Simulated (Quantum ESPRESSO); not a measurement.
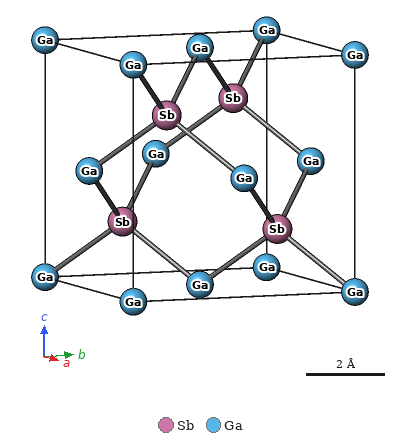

The structure (ball-and-stick view of the cell 4 times as large as that of the calculation, set on its symmetry axes, seen slightly off an axis). An atom can appear more than once, as a periodic image. Near neighbours in the periodic cell (some may lie outside the picture): Sb has 4 Ga at 2.65 Å; Ga has 4 Sb at 2.65 Å.

Electronic-structure run, with input and output: GaSb (part 1 of 2)

- system: GaSb (F-43m, 2 atoms in the cell)
- method: Kohn-Sham DFT of a periodic cell, PBE, spin-orbit coupling, PseudoDojo 0.4 FR PBE standard, no spin polarisation (Quantum ESPRESSO 7.5)

The structure derives from an entry of the Crystallography Open Database.

Output
```
This program is part of the open-source Quantum ESPRESSO suite
     for quantum simulation of materials; please cite
         "P. Giannozzi et al., J. Phys.:Condens. Matter 21 395502 (2009);
         "P. Giannozzi et al., J. Phys.:Condens. Matter 29 465901 (2017);
         "P. Giannozzi et al., J. Chem. Phys. 152 154105 (2020);
          URL
     in publications or presentations arising from this work. More details at

     Message from routine setup:
     using ibrav=0 with symmetry is DISCOURAGED, use correct ibrav instead

     G-vector sticks info
     --------------------
     sticks:   dense  smooth     PW     G-vecs:    dense   smooth      PW
     Sum        1483    1483    433                37461    37461    5817

     Using Slab Decomposition

     bravais-lattice index     =            0
     lattice parameter (alat)  =       8.1751  a.u.
     unit-cell volume          =     386.3359 (a.u.)^3
     number of atoms/cell      =            2
     number of atomic types    =            2
     number of electrons       =        28.00
     number of Kohn-Sham states=           42
     kinetic-energy cutoff     =      80.0000  Ry
     charge density cutoff     =     320.0000  Ry
     scf convergence threshold =      4.0E-10
     mixing beta               =       0.5000
     number of iterations used =            8  plain     mixing
     Exchange-correlation= PBE
                           (   1   4   3   4   0   0   0)
     Non magnetic calculation with spin-orbit

     celldm(1)=   8.175105  celldm(2)=   0.000000  celldm(3)=   0.000000
     celldm(4)=   0.000000  celldm(5)=   0.000000  celldm(6)=   0.000000

     crystal axes: (cart. coord. in units of alat)
               a(1) = (   0.000000   0.707107   0.707107 )
               a(2) = (   0.707107   0.000000   0.707107 )
               a(3) = (   0.707107   0.707107   0.000000 )

     reciprocal axes: (cart. coord. in units 2 pi/alat)
               b(1) = ( -0.707107  0.707107  0.707107 )
               b(2) = (  0.707107 -0.707107  0.707107 )
               b(3) = (  0.707107  0.707107 -0.707107 )

     PseudoPot. # 1 for Sb read from file:
     Sb.upf
     Pseudo is Norm-conserving + core correction, Zval = 15.0
     Generated using ONCVPSP code by D. R. Hamann
     Using radial grid of 1468 points, 10 beta functions with:
                l(1) =   0
                l(2) =   0
                l(3) =   1
                l(4) =   1
                l(5) =   1
                l(6) =   1
                l(7) =   2
                l(8) =   2
                l(9) =   2
               l(10) =   2

     PseudoPot. # 2 for Ga read from file:
     Ga.upf
     Pseudo is Norm-conserving + core correction, Zval = 13.0
     Generated using ONCVPSP code by D. R. Hamann
     Using radial grid of 1926 points, 10 beta functions with:
                l(1) =   0
                l(2) =   0
                l(3) =   1
                l(4) =   1
                l(5) =   1
                l(6) =   1
                l(7) =   2
                l(8) =   2
                l(9) =   2
               l(10) =   2

     atomic species   valence    mass     pseudopotential
     Sb               15.00   121.76000     Sb( 1.00)
     Ga               13.00    69.72300     Ga( 1.00)

     24 Sym. Ops. (no inversion) found

   Cartesian axes

     site n.     atom                  positions (alat units)
         1        Sb     tau(   1) = (   1.0606602   1.0606602   1.0606602  )
         2        Ga     tau(   2) = (   0.0000000   0.0000000   0.0000000  )

     number of k points=    29  Fermi-Dirac smearing, width (Ry)=  0.0037
                       cart. coord. in units 2pi/alat
        k(    1) = (   0.0000000   0.0000000   0.0000000), wk =   0.0019531
        k(    2) = (   0.0883883   0.0883883  -0.0883883), wk =   0.0156250
        k(    3) = (   0.1767767   0.1767767  -0.1767767), wk =   0.0156250
        k(    4) = (   0.2651650   0.2651650  -0.2651650), wk =   0.0156250
        k(    5) = (  -0.3535534  -0.3535534   0.3535534), wk =   0.0078125
        k(    6) = (   0.1767767   0.0000000   0.0000000), wk =   0.0117188
        k(    7) = (   0.2651650   0.0883883  -0.0883883), wk =   0.0468750
        k(    8) = (   0.3535534   0.1767767  -0.1767767), wk =   0.0468750
        k(    9) = (  -0.2651650  -0.4419417   0.4419417), wk =   0.0468750
        k(   10) = (  -0.1767767  -0.3535534   0.3535534), wk =   0.0468750
        k(   11) = (  -0.0883883  -0.2651650   0.2651650), wk =   0.0468750
        k(   12) = (   0.0000000  -0.1767767   0.1767767), wk =   0.0234375
        k(   13) = (   0.3535534   0.0000000   0.0000000), wk =   0.0117188
        k(   14) = (   0.4419417   0.0883883  -0.0883883), wk =   0.0468750
        k(   15) = (  -0.1767767  -0.5303301   0.5303301), wk =   0.0468750
        k(   16) = (  -0.0883883  -0.4419417   0.4419417), wk =   0.0468750
        k(   17) = (   0.0000000  -0.3535534   0.3535534), wk =   0.0234375
        k(   18) = (   0.5303301   0.0000000  -0.0000000), wk =   0.0117188
        k(   19) = (  -0.0883883  -0.6187184   0.6187184), wk =   0.0468750
        k(   20) = (  -0.0000000  -0.5303301   0.5303301), wk =   0.0234375
        k(   21) = (  -0.7071068   0.0000000   0.0000000), wk =   0.0058594
        k(   22) = (   0.3535534   0.1767767  -0.0000000), wk =   0.0468750
        k(   23) = (  -0.2651650  -0.4419417   0.6187184), wk =   0.0937500
        k(   24) = (  -0.1767767  -0.3535534   0.5303301), wk =   0.0468750
        k(   25) = (  -0.1767767  -0.5303301   0.7071068), wk =   0.0468750
        k(   26) = (  -0.0883883  -0.4419417   0.6187184), wk =   0.0937500
        k(   27) = (  -0.0000000  -0.3535534   0.5303301), wk =   0.0468750
        k(   28) = (  -0.7071068   0.1767767   0.0000000), wk =   0.0234375
        k(   29) = (  -0.7071068   0.3535534   0.0000000), wk =   0.0117188

     Dense  grid:    37461 G-vectors     FFT dimensions: (  48,  48,  48)

     Initial potential from superposition of free atoms

     starting charge      27.9967, renormalised to      28.0000
     Starting wfcs are   36 randomized atomic wfcs +    6 random wfcs

     Self-consistent Calculation

     iteration #  1     ecut=    80.00 Ry     beta= 0.50
     Davidson diagonalization with overlap
     ethr =  1.00E-02,  avg # of iterations =  5.6

     Threshold (ethr) on eigenvalues was too large:
     Diagonalizing with lowered threshold

     Davidson diagonalization with overlap
     ethr =  9.55E-05,  avg # of iterations =  4.0

     total energy              =    -334.79268740 Ry
     estimated scf accuracy    <       0.02742717 Ry

     iteration #  2     ecut=    80.00 Ry     beta= 0.50
     Davidson diagonalization with overlap
     ethr =  9.80E-05,  avg # of iterations =  1.0

     total energy              =    -334.79363614 Ry
     estimated scf accuracy    <       0.00495222 Ry

     iteration #  3     ecut=    80.00 Ry     beta= 0.50
     Davidson diagonalization with overlap
     ethr =  1.77E-05,  avg # of iterations =  1.9

     total energy              =    -334.79390348 Ry
     estimated scf accuracy    <       0.00025341 Ry

     iteration #  4     ecut=    80.00 Ry     beta= 0.50
     Davidson diagonalization with overlap
     c_bands:  1 eigenvalues not converged
     ethr =  9.05E-07,  avg # of iterations =  6.3

     total energy              =    -334.79392950 Ry
     estimated scf accuracy    <       0.00001869 Ry

     iteration #  5     ecut=    80.00 Ry     beta= 0.50
     Davidson diagonalization with overlap
     ethr =  6.68E-08,  avg # of iterations =  2.7

     total energy              =    -334.79393237 Ry
     estimated scf accuracy    <       0.00000059 Ry

     iteration #  6     ecut=    80.00 Ry     beta= 0.50
     Davidson diagonalization with overlap
     ethr =  2.10E-09,  avg # of iterations =  3.7

     total energy              =    -334.79393264 Ry
     estimated scf accuracy    <       0.00000004 Ry

     iteration #  7     ecut=    80.00 Ry     beta= 0.50
     Davidson diagonalization with overlap
     ethr =  1.32E-10,  avg # of iterations =  2.9

     total energy              =    -334.79393265 Ry
     estimated scf accuracy    <          4.1E-09 Ry

     iteration #  8     ecut=    80.00 Ry     beta= 0.50
     Davidson diagonalization with overlap
     ethr =  1.47E-11,  avg # of iterations =  2.6

     End of self-consistent calculation

          k = 0.0000 0.0000 0.0000 (  4645 PWs)   bands (ev):

   -21.1906 -21.1906 -21.1906 -21.1906 -19.9589 -19.9589 -19.9472 -19.9472
   -19.9472 -19.9472  -6.9473  -6.9473  -6.9473  -6.9473  -6.5105  -6.5105
    -6.4773  -6.4773  -6.4773  -6.4773  -3.1420  -3.1420   7.8393   7.8393
     8.3758   8.3758   8.5543   8.5543   8.5543   8.5543  10.9801  10.9801
    11.1948  11.1948  11.1948  11.1948  14.1758  14.1758  17.0862  17.0862
    17.0862  17.0862

          k = 0.0884 0.0884-0.0884 (  4684 PWs)   bands (ev):

   -21.1905 -21.1905 -21.1903 -21.1903 -19.9586 -19.9586 -19.9473 -19.9473
   -19.9468 -19.9468  -6.9487  -6.9480  -6.9480  -6.9452  -6.5105  -6.5105
    -6.4792  -6.4792  -6.4778  -6.4742  -2.9821  -2.9821   6.2927   6.2927
     7.8395   7.8395   8.2887   8.2892   9.3812   9.3812  11.3850  11.3850
    11.5498  11.5567  11.7802  11.7802  15.0070  15.0070  16.2265  16.2347
    16.2347  16.2493

          k = 0.1768 0.1768-0.1768 (  4693 PWs)   bands (ev):

   -21.1903 -21.1902 -21.1895 -21.1895 -19.9577 -19.9577 -19.9475 -19.9475
   -19.9457 -19.9457  -6.9497  -6.9497  -6.9487  -6.9437  -6.5104  -6.5104
    -6.4836  -6.4836  -6.4754  -6.4702  -2.5268  -2.5268   4.2957   4.2957
     7.4019   7.4019   7.8282   7.8284   9.1497   9.1497  11.8985  11.8985
    12.0658  12.0759  13.5551  13.5551  15.5822  15.5822  15.9984  15.9984
    16.0140  16.0393

          k = 0.2652 0.2652-0.2652 (  4678 PWs)   bands (ev):

   -21.1901 -21.1900 -21.1887 -21.1887 -19.9569 -19.9569 -19.9476 -19.9476
   -19.9446 -19.9446  -6.9517  -6.9517  -6.9473  -6.9437  -6.5101  -6.5101
    -6.4878  -6.4878  -6.4713  -6.4676  -1.8949  -1.8949   2.6777   2.6777
     7.0756   7.0756   7.4896   7.4897   8.8527   8.8527  12.0500  12.0500
    12.1806  12.1864  14.9712  14.9712  15.8389  15.8389  16.9549  16.9549
    17.0289  17.0493

          k =-0.3536-0.3536 0.3536 (  4664 PWs)   bands (ev):

   -21.1899 -21.1899 -21.1884 -21.1884 -19.9566 -19.9566 -19.9476 -19.9476
   -19.9441 -19.9441  -6.9525  -6.9525  -6.9453  -6.9453  -6.5099  -6.5099
    -6.4895  -6.4895  -6.4681  -6.4681  -1.5175  -1.5175   1.9640   1.9640
     6.9593   6.9593   7.3700   7.3700   8.7436   8.7436  12.0340  12.0340
    12.1497  12.1497  14.8484  14.8484  17.6634  17.6634  18.3296  18.3296
    18.4486  18.4491

          k = 0.1768 0.0000 0.0000 (  4673 PWs)   bands (ev):

   -21.1904 -21.1904 -21.1902 -21.1902 -19.9585 -19.9585 -19.9470 -19.9470
   -19.9469 -19.9469  -6.9499  -6.9499  -6.9451  -6.9451  -6.5108  -6.5108
    -6.4788  -6.4788  -6.4762  -6.4762  -2.9282  -2.9282   6.2372   6.2372
     7.4651   7.4651   7.8198   7.8198  10.0367  10.0367  10.8138  10.8138
    12.0402  12.0402  12.1251  12.1251  15.1450  15.1450  15.3033  15.3033
    17.2986  17.2986

          k = 0.2652 0.0884-0.0884 (  4676 PWs)   bands (ev):

   -21.1902 -21.1902 -21.1896 -21.1896 -19.9579 -19.9577 -19.9472 -19.9471
   -19.9461 -19.9460  -6.9538  -6.9501  -6.9454  -6.9421  -6.5141  -6.5084
    -6.4819  -6.4800  -6.4763  -6.4724  -2.5683  -2.5674   4.7054   4.7637
     6.8811   7.0761   7.2862   7.3186  10.0493  10.2419  11.0849  11.0986
    12.7470  12.7830  12.9915  13.0193  15.0712  15.1125  16.4123  16.4408
    17.0442  17.0552

          k = 0.3536 0.1768-0.1768 (  4677 PWs)   bands (ev):

   -21.1900 -21.1899 -21.1889 -21.1888 -19.9572 -19.9568 -19.9473 -19.9472
   -19.9450 -19.9449  -6.9584  -6.9503  -6.9448  -6.9400  -6.5185  -6.5042
    -6.4864  -6.4836  -6.4724  -6.4691  -1.9766  -1.9747   3.0899   3.1365
     6.3819   6.5852   6.9166   6.9686   9.8859  10.0199  11.6545  11.6706
    12.9286  12.9339  13.6374  13.6555  16.2624  16.2901  16.8597  16.9127
    17.7040  17.7186

          k =-0.2652-0.4419 0.4419 (  4653 PWs)   bands (ev):

   -21.1898 -21.1898 -21.1885 -21.1883 -19.9567 -19.9562 -19.9475 -19.9472
   -19.9443 -19.9443  -6.9613  -6.9508  -6.9434  -6.9394  -6.5213  -6.4999
    -6.4910  -6.4855  -6.4689  -6.4681  -1.4435  -1.4417   2.0547   2.0958
     6.0277   6.1992   6.8878   6.9234   9.7235   9.8333  11.8708  11.8717
    12.7036  12.7039  14.9299  15.0127  16.4162  16.4315  18.0361  18.0568
    18.4105  18.4194

          k =-0.1768-0.3536 0.3536 (  4662 PWs)   bands (ev):

   -21.1898 -21.1898 -21.1887 -21.1884 -19.9568 -19.9563 -19.9475 -19.9472
   -19.9445 -19.9444  -6.9606  -6.9516  -6.9422  -6.9402  -6.5210  -6.5000
    -6.4910  -6.4852  -6.4699  -6.4678  -1.5815  -1.5793   2.2971   2.3431
     5.9200   6.0870   7.1321   7.1618   9.7353   9.8440  12.0710  12.0748
    12.4496  12.4539  15.0750  15.1572  16.3560  16.3791  16.5998  16.6080
    18.0879  18.0974

          k =-0.0884-0.2652 0.2652 (  4679 PWs)   bands (ev):

   -21.1900 -21.1900 -21.1892 -21.1890 -19.9574 -19.9570 -19.9474 -19.9472
   -19.9453 -19.9452  -6.9565  -6.9517  -6.9424  -6.9421  -6.5178  -6.5042
    -6.4864  -6.4829  -6.4736  -6.4695  -2.1941  -2.1920   3.5897   3.6571
     6.1287   6.3241   7.5714   7.6042   9.8929  10.0229  12.0742  12.0835
    12.2531  12.2622  13.6608  13.6657  15.3959  15.4107  16.3632  16.3724
    17.7265  17.8101

          k = 0.0000-0.1768 0.1768 (  4683 PWs)   bands (ev):

   -21.1903 -21.1903 -21.1899 -21.1898 -19.9581 -19.9580 -19.9473 -19.9472
   -19.9463 -19.9462  -6.9512  -6.9507  -6.9455  -6.9435  -6.5134  -6.5081
    -6.4821  -6.4801  -6.4768  -6.4724  -2.7225  -2.7216   5.1529   5.2480
     6.7937   7.0395   8.0141   8.0631   9.8745  10.0459  11.5431  11.5654
    11.6756  11.6772  12.8562  12.9416  15.3605  15.3741  15.9733  15.9897
    16.2304  16.2503

          k = 0.3536 0.0000 0.0000 (  4664 PWs)   bands (ev):

   -21.1900 -21.1900 -21.1892 -21.1892 -19.9575 -19.9575 -19.9465 -19.9465
   -19.9460 -19.9460  -6.9548  -6.9548  -6.9414  -6.9414  -6.5128  -6.5128
    -6.4776  -6.4776  -6.4760  -6.4760  -2.3078  -2.3078   4.2626   4.2626
     6.5123   6.5123   6.8012   6.8012   9.5979   9.5979  11.0591  11.0591
    13.7784  13.7784  13.9344  13.9344  14.8647  14.8647  17.4752  17.4752
    17.9376  17.9376

          k = 0.4419 0.0884-0.0884 (  4669 PWs)   bands (ev):

   -21.1899 -21.1897 -21.1887 -21.1887 -19.9571 -19.9567 -19.9465 -19.9465
   -19.9453 -19.9451  -6.9612  -6.9536  -6.9413  -6.9375  -6.5208  -6.5075
    -6.4800  -6.4794  -6.4727  -6.4725  -1.7942  -1.7925   3.1193   3.1776
     5.8415   6.0352   6.3644   6.4134   9.7621   9.8402  11.0234  11.0761
    13.7417  13.7743  14.4055  14.4166  16.7125  16.8299  18.2303  18.2724
    18.5011  18.5065

          k =-0.1768-0.5303 0.5303 (  4671 PWs)   bands (ev):
```

The PBE band structure with spin-orbit coupling behind this (2 atoms in its input) took 12 min of wall time on one thread of Arm Neoverse V2. The host was shared with other jobs, which can slow a run.
